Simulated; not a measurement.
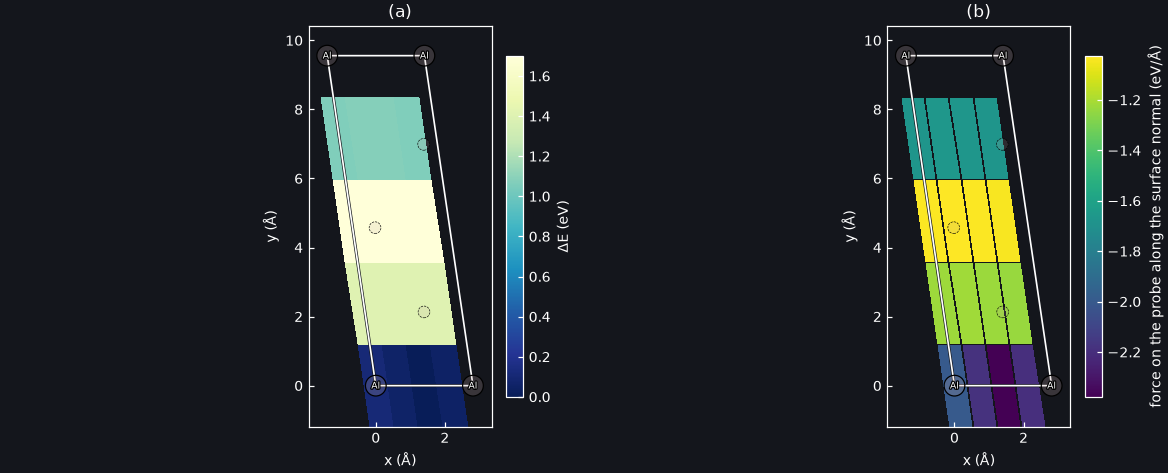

Si on an Al(101) slab cut from the P6_3/mmc phase, its upper half relaxed before the scan (18 atoms of substrate and one adsorbate in a 2 × 1 cell). 
- Si is moved over the surface cell at a fixed height above a rigid substrate; the origin of the map has the adsorbate above Al17; the height is held at 2.80 Å.
- Places are given modulo a cell vector. The map is drawn in real space over the plane of the surface.
- The grid has 4 × 4 points.
- Places are given in fractions of the 1 × 1 surface cell.
- Energies are in eV, from the lowest grid point.
- The runs have no spin polarisation, so an open-shell adsorbate far from the surface lies too high. At a fixed height the lowest place need not be the adsorption site.
- Computed with DFT PBE+D3(BJ), scalar-relativistic, plane waves, PAW. Settings: cutoff 420 eV, k-mesh 5×3×1, gaussian smearing 0.1 eV, no spin polarisation.

Panel (a) is the energy; panel (b) is the computed force on the probe along the surface normal, in eV/Å.

Drawn: one coloured cell a grid point, labelled circles for the atoms of the top layer and small ones for the second layer, the outline of one cell of the plane.

**How does the force on the probe along the surface normal vary over the map, and what is it at the lowest grid point?**

It runs from −2.38 eV/Å at a bridge site between two Al atoms, (2/4, 0/4) of the cell vectors to −1.03 eV/Å at (1/4, 2/4) of the cell vectors [nearest 1 Al at 3.95 Å]. At the lowest grid point, a bridge site between two Al atoms, (2/4, 0/4) of the cell vectors, it is −2.38 eV/Å.

```tsv
second ↓, first →	0/4	1/4	2/4	3/4
3/4	−1.67	−1.66	−1.67	−1.67
2/4	−1.03	−1.03	−1.03	−1.04
1/4	−1.22	−1.22	−1.23	−1.24
0/4	−2.00	−2.19	−2.38	−2.20
```

PAW datasets: the set soft_1.

Run time: the run behind this (19 atoms in its input) needed 21 min of wall time on one thread of Arm Neoverse V2. Launch command: `dft run input.yaml --threads 1 --pin off --max-ram 3072MiB --backend cpu --events-out ev --progress --plain --runs-dir out`. The host was shared, and the program was a development build.
